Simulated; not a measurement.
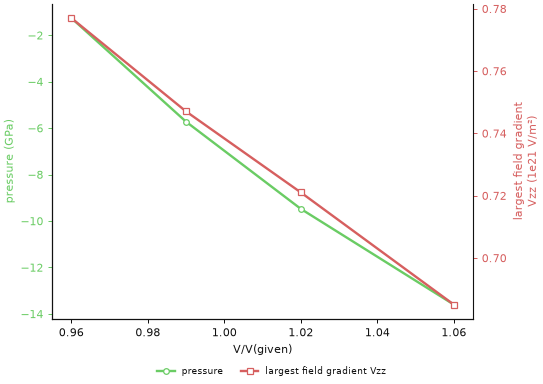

**Figure.** Pressure and largest field gradient Vzz against V/V(given) for ZnO, space group P6_3mc (No. 186).

V(given) is 11.90 Å³/atom.

The pressure falls from −1.3 GPa at V/V(given) 0.96 to −13.6 GPa at 1.06. The largest field gradient Vzz falls from 0.777 1e21 V/m² at V/V(given) 0.96 to 0.685 1e21 V/m² at 1.06.

Method: periodic Kohn-Sham DFT of a crystal at fixed atoms, scaled to the stated factor times the given cell; pressure positive in compression. Level: LDA.

| setting | value |
| --- | --- |
| method | frozen-core PAW |
| relativity | scalar |
| k mesh | 8×8×5 |
| occupations | Fermi–Dirac |
| smearing width | 0.01 eV |
| wave cutoff | 420 eV |
| PAW set | soft_2 |

Cell as given: a = 3.249 Å, b = 3.249 Å, c = 5.204 Å, α = 90.00°, β = 90.00°, γ = 120.00°; 4 atoms.

Caveats: PAW files made with PBE; the volumes run don't bracket the minimum of the energy, so any equilibrium value is extrapolated; the atomic fractions, and in a volume scan the shape, are frozen while scaling, which makes layered, chain and framework solids too stiff.

Run times: 4 timed runs behind this (inputs of 4 atoms) took 1.6 to 1.9 s of wall time each, on one thread of AMD EPYC 9R45 (Zen 5). Launch command: `dft run input.yaml --threads 1 --pin off --max-ram 4096MiB --backend cpu --events-out ev --progress --plain --runs-dir out`. The hosts were shared, so the times are rough. The program was a development build.
